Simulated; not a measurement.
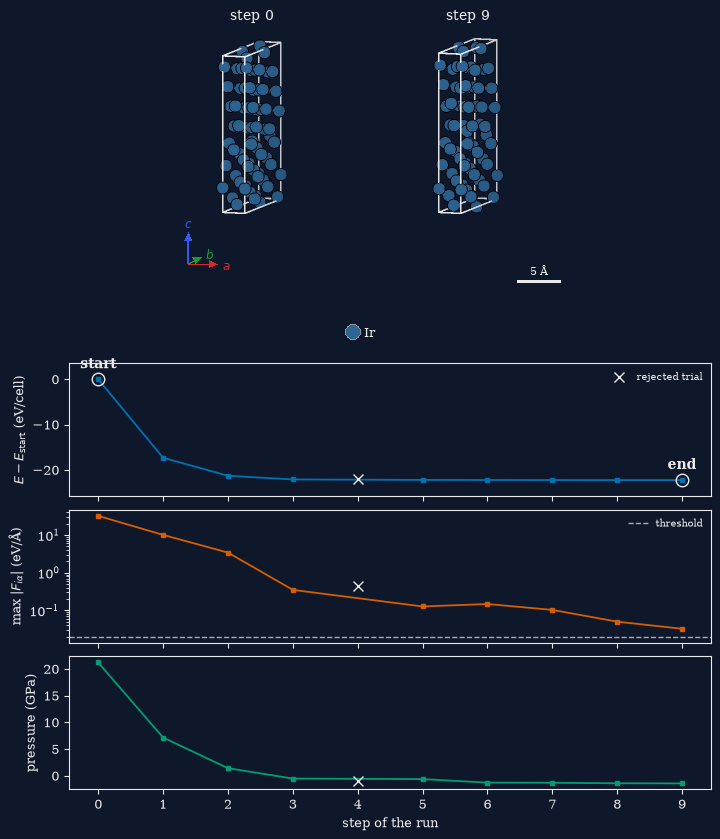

First and last geometry of a relaxation of an interface cell of composition Ir, with the history of the run. Style: spheres-only. Shown: the cell of the calculation (origin shifted), slightly off an axis.

Case: symmetric tilt boundary Sigma 11 (3 3 2), mirror on a plane, shift [0, 0.5].

All numbers below come from DFT PBE, scalar-relativistic, plane waves, PAW. (plane-wave cutoff 420 eV; k-point mesh 12 × 4 × 2; occupations gaussian; smearing width 0.1 eV; no spin polarisation; cell relaxed at fixed a, b, alpha, beta, gamma; force threshold 0.02 eV/Å; at most 60 steps)

### Read the history and describe the run.

The run was cut off at its time limit before the relaxation converged, so the last structure is only a point on the way. After 8 accepted moves (9 points after the start) the energy has fallen by 22.216 eV per cell of the calculation. Largest force component: 32 eV/Å at the start, 0.033 eV/Å at the end. The pressure goes from 21.22 to −1.41 GPa. The line search rejected the trial step at point 4 of the run, counted from 0. The largest moves relative to the cell, 0.57 Å, are those of Ir atoms. Cell: a unchanged at 2.737 Å, b unchanged at 12.838 Å, c 18.455 → 18.774 Å (+1.7 %). Volume +1.7 %. Some distances before and after: Ir–Ir 3.383 → 2.797 Å, Ir–Ir 2.511 → 3.078 Å, Ir–Ir 2.035 → 2.590 Å, Ir–Ir 2.004 → 2.558 Å. New near contacts form, among them: Ir–Ir (3.38 → 2.80 Å).

```csv
step,"E − E(0), meV/atom","largest force component, eV/Å","pressure, GPa","volume, Å³/atom",note
0,0.00,32.4333,21.22,14.737,
1,-392.92,10.1455,7.18,14.849,
2,-483.18,3.4416,1.44,14.962,
3,-501.69,0.3523,-0.50,14.941,
4,-498.82,0.4465,-0.88,14.987,rejected
5,-504.03,0.1277,-0.60,14.941,
6,-504.45,0.1482,-1.26,14.975,
7,-504.70,0.1035,-1.28,14.979,
8,-504.87,0.0505,-1.38,14.993,
9,-504.91,0.0326,-1.41,14.992,
```

Timing: a run of the PBE cell relaxation behind this (44 atoms in its input) was stopped at its time limit after 39 min of wall time on 4 threads of AMD EPYC 9R45 (Zen 5), with a peak memory of 8.5 GiB. Command: `dft run input.yaml --threads 4 --pin off --max-ram 11264MiB --backend cpu --events-out ev --progress --plain --runs-dir out`. The host was shared, and the program was a development build.
